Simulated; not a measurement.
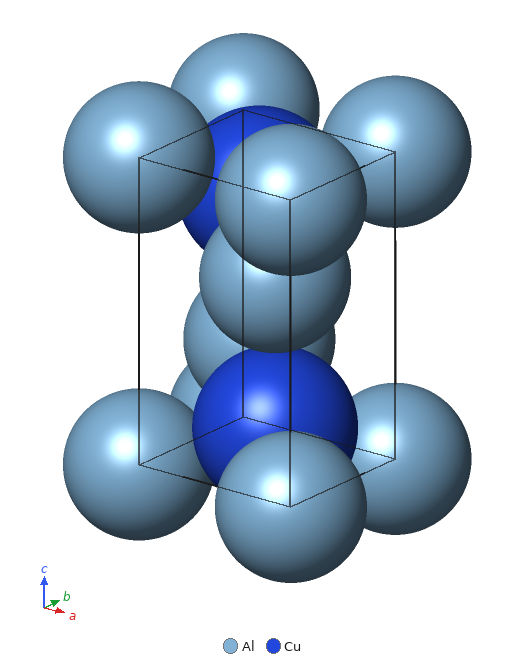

The image is a space-filling drawing of a crystal, viewed slightly off an axis. Atoms at the boundary of the conventional unit cell (the box) are drawn once for each face, edge or corner they touch. Cell: a = 4.10 Å, b = 4.10 Å, c = 4.99 Å, α = 90.00°, β = 90.00°, γ = 120.00°.

The cell started as a structure listed in the Materials Project. Earlier steps of the study may have refined or changed the cell and positions. It went into a calculation with the program.

Q: Describe the arrangement of the atoms.

A: Its composition is Al3Cu2. It takes space group P-3m1 (No. 164) on a primitive hexagonal lattice. Counting shared atoms by their share gives 3 Al, 2 Cu, or 5 atoms. Cu is linked to eight Al in a cubic arrangement at about 2.4 to 2.6 Å. Al takes two kinds of site: 1a with six Cu at about 2.5 Å; 2d with five Cu at about 2.4 to 2.6 Å. Some metal-metal contacts may not be counted.

Theory: DFT r2SCAN, scalar-relativistic, plane waves, PAW. Numerical settings: a 500 eV plane-wave basis, k-point mesh 12×12×8, Gaussian smearing of 0.1 eV, no spin polarisation.

Q: What is the electronic character?

A: No gap: in this calculation bands cross the Fermi level.

Q: How charged are the atoms, by the Bader scheme?

A: Al +1.45 to +1.50 e; Cu -2.23 e.

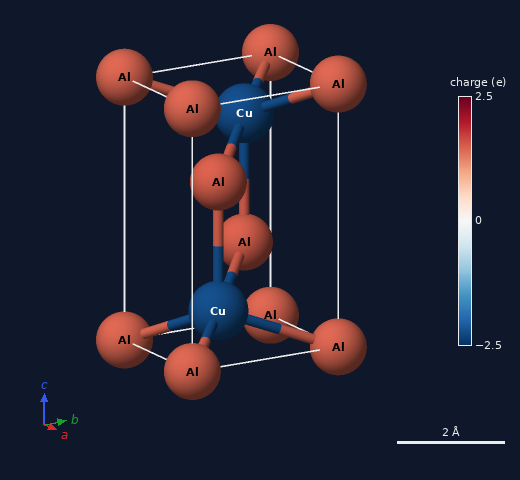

The atoms coloured by those charges. The run's cell of 5 atoms is drawn.

Q: Is this an equilibrium geometry for the method given?

A: Yes. All forces vanish to within 0.01 eV/Å. The pressure is 0.0 GPa, close to zero.

A run of the r2SCAN single point behind this (5 atoms in its input) took 3.1 min (wall time) on one thread of Arm Neoverse V1, with a peak memory of 1 GiB. Command: `dft run input.yaml --threads 1 --pin off --max-ram 2560MiB --backend cpu --events-out ev --progress --plain --runs-dir out`. The host was shared, and the program was a development build.
